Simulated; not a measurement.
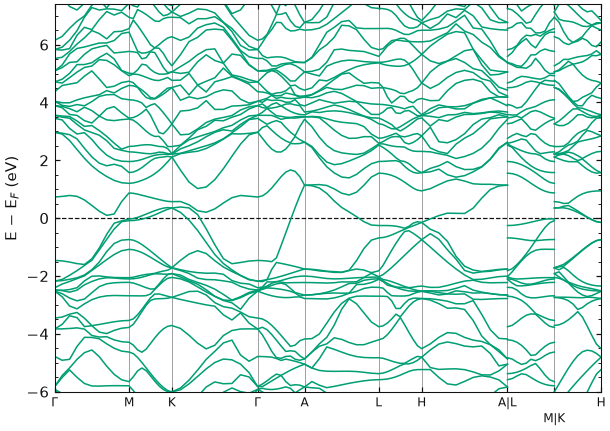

Band structure. Energies are counted from the Fermi level.

> Which of these calculations gave it?
A. TaSi₂, space group P6_422 (No. 181), 9 atoms in the cell (a = 4.784 Å, c = 6.570 Å (hexagonal axes)); PBEsol
B. bcc W, space group Im-3m (No. 229), 1 atom in the primitive cell (cubic a = 3.165 Å); r2SCAN
C. bcc Sn, space group Im-3m (No. 229), 1 atom in the primitive cell (cubic a = 3.789 Å); PBEsol+SOC

A. A metal: 2 bands cross the Fermi level along this path. At H the nearest levels lie 0.15 eV below and 0.94 eV above the Fermi level. A hexagonal (primitive) lattice: the path Γ–M–K–Γ–A–L–H–A|L–M|K–H runs through the special points of its Brillouin zone.

Level of theory: PBEsol, built-in PAW, no spin polarisation, no spin-orbit coupling, 7×7×4 k mesh, 420 eV cutoff, Fermi-Dirac smearing of 0.05 eV.

Spin-orbit coupling is left out, which matters for Ta. The PAW data sets were made with another functional. Bands are joined in order of energy, so crossings between the computed points show as kinks or gaps.

Wall-clock times: PBEsol band structure with spin-orbit coupling, 6 s on 2 threads of Arm Neoverse V1; r2SCAN band structure, 15 s on one thread of Arm Neoverse V1; PBEsol band structure (9 atoms), 18 s on 4 threads of AMD EPYC 7R43 (Zen 3). The times give a sense of scale, and aren't a controlled comparison. The hosts were shared, and the program was a development build.
